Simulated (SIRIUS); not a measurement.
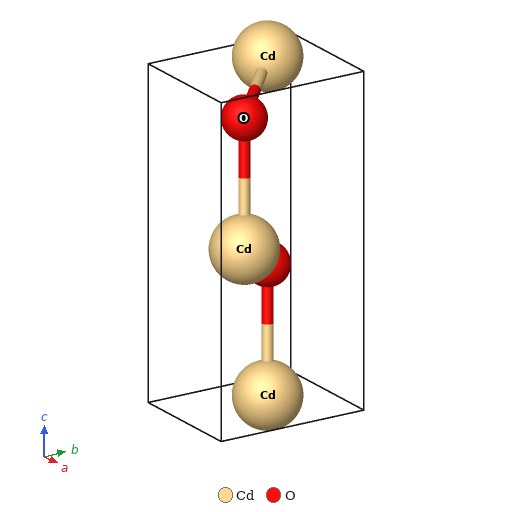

System: CdO, space group P6_3mc (No. 186). The picture shows the conventional cell.

Starting cell:
```xyz
4
Lattice="3.6439 0.0000 0.0000 -1.8219 3.1557 0.0000 0.0000 0.0000 5.7285" Properties=species:S:1:pos:R:3 pbc="T T T"
Cd    0.0000    2.1038    5.7208
Cd    1.8219    1.0519    2.8566
O     0.0000    2.1038    2.2126
O     1.8219    1.0519    5.0768
```

Calculation (SIRIUS 7.12.0): all-electron LAPW DFT, no spin polarisation; energies at scaled volumes of the given cell, shape and fractions fixed, counted from the fit's minimum, third-order Birch-Murnaghan fit. Level: PBE.

- k mesh: 8×8×5
- occupations: Fermi–Dirac
- smearing width: 0.05 eV
- potentials: all electron FP LAPW
- program settings: basis apw+lo standard, gk cutoff 4.68 1/bohr, pw cutoff 24 1/bohr

What does the calculation give for the energy against volume? The volume takes the values 15.48, 15.81, 16.14, 16.47, 16.80, 17.13, 17.46 Å³/atom.

A third-order Birch–Murnaghan fit gives V0 = 16.90 Å³/atom, B0 = 92.8 GPa and B′ = 4.6. The energy is 40.62 meV/atom at volume 15.48 Å³/atom and 5.02 meV/atom at 17.46 Å³/atom; the lowest computed point is at volume 16.80 Å³/atom (0.15 meV/atom), in a single well.

```json
{"volume (Å³/atom)": "15.48", "energy (meV/atom)": "40.62"}
{"volume (Å³/atom)": "15.81", "energy (meV/atom)": "23.00"}
{"volume (Å³/atom)": "16.14", "energy (meV/atom)": "10.80"}
{"volume (Å³/atom)": "16.47", "energy (meV/atom)": "3.34"}
{"volume (Å³/atom)": "16.80", "energy (meV/atom)": "0.15"}
{"volume (Å³/atom)": "17.13", "energy (meV/atom)": "0.88"}
{"volume (Å³/atom)": "17.46", "energy (meV/atom)": "5.02"}
```

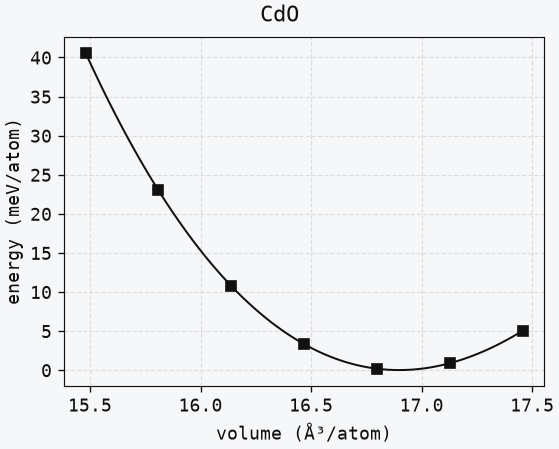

Note: the atomic fractions, and in a volume scan the shape, are frozen while scaling, which makes layered, chain and framework solids too stiff.

Timing: the PBE equation of state behind this (4 atoms in its input) took 31 min of wall time on 2 threads of Arm Neoverse V2. The host was shared with other jobs, which can slow a run.
